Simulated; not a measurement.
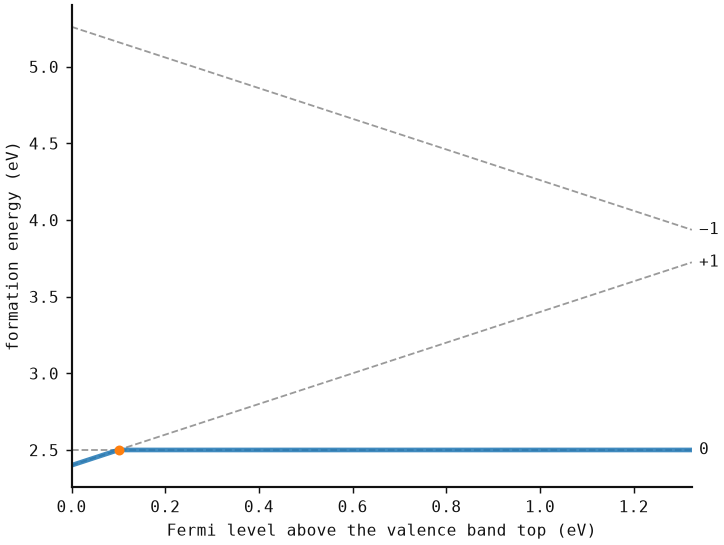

Caption: Formation energy of each charge state against the Fermi level for substitution (removed Sn, added C) in ZnSnO₃. The thick line follows the lowest charge state; the axis spans the host's computed gap.

The stable charge changes at 0.10 eV (+1/0) above the valence band top. Of the charges run, the lowest is +1 at the valence band top, 0 at mid-gap and 0 at the conduction band bottom, 1.32 eV higher. With the Fermi level at mid-gap the formation energy is 2.5 eV against the elements' standard states.

Calculation: charge states of a point defect in a periodic supercell, each relaxed, energies over the elements' standard states with the Fermi level at the host's valence band top, point-charge and potential alignment terms added, no band filling term, levels over that top; plane waves with PAW datasets; energies extrapolated to zero smearing. Level: PBE, allowed.

- host atoms in supercell: 40
- wave cutoff: 420 eV
- k mesh: 2×2×2
- occupations: Gaussian
- smearing width: 0.01 eV
- k shift: (0.5, 0.5, 0.5) (mesh steps)
- start displacement: 0 Å
- defect kind: substitution
- removed element: Sn
- added element: C
- defect place: (0.1502, 0.1502, 0.1502) (fraction of the host cell vector)
- host gap: 1.324 eV
- static dielectric xx yy zz: (13.64, 13.64, 22.46)

Cell as given: a = 5.681 Å, b = 5.681 Å, c = 5.681 Å, α = 56.43°, β = 56.43°, γ = 56.43°; 10 atoms.

Caveats: a crossing between the sampled k points may be missed; charged cell in a neutralising background; coarse k mesh; fractional moment from partly filled bands; narrow smearing for a metal; potential alignment in doubt; small supercell; symmetry that the supercell leaves at the site kept.

Wall times with 40 atoms in the input: PBE single point, 3.1 s on 4 threads of Intel Xeon Platinum 8488C (Sapphire Rapids); PBE relaxation (3 runs), 71 to 85 s each on 4 threads of Intel Xeon 6975P-C (Granite Rapids). Launch command: `dft run input.yaml --threads 4 --pin off --max-ram 10240MiB --backend cpu --events-out ev --progress --plain --runs-dir out`. Each time covers all that its run computed. The machines were shared with other jobs. The program was a development build.
